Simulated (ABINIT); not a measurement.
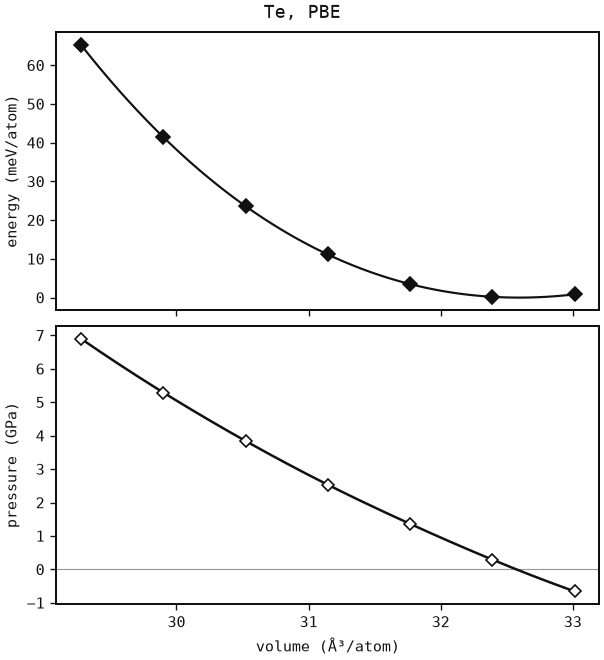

Energy and pressure against volume for Te, space group R-3m (No. 166).

A third-order Birch–Murnaghan fit gives V0 = 32.59 Å³/atom, B0 = 51.1 GPa and B′ = 4.4. The energy is 65.23 meV/atom at volume 29.28 Å³/atom and 0.85 meV/atom at 33.02 Å³/atom; the lowest computed point is at volume 32.39 Å³/atom (0.19 meV/atom), in a single well. The pressure falls from 6.90 GPa at volume 29.28 Å³/atom to −0.66 GPa at 33.02 Å³/atom, and changes sign near 32.58 Å³/atom.

How it was computed, with ABINIT 10.8.3: plane-wave DFT, no spin polarisation; energies at scaled volumes of the given cell, shape and fractions fixed, counted from the fit's minimum, third-order Birch-Murnaghan fit. Level: PBE.

k mesh 9×9×9; occupations Fermi–Dirac; smearing width 0.05 eV; potentials JTH PAW PBE v2.0; wave cutoff 408.2 eV; program settings ecut fine grid 816.342 eV.

Cell as given: a = 3.154 Å, b = 3.154 Å, c = 3.154 Å, α = 93.95°, β = 93.95°, γ = 93.95°; 1 atom.

Keep in mind: pressures at fixed basis lie under the slope of the energies; the atomic fractions, and in a volume scan the shape, are frozen while scaling, which makes layered, chain and framework solids too stiff.

Timing: the PBE equation of state behind this took 41 s (wall time) on one thread of Intel Xeon Platinum 8488C (Sapphire Rapids). Command: `abinit run.abi > log 2>&1`. The host was shared, so the time is rough.
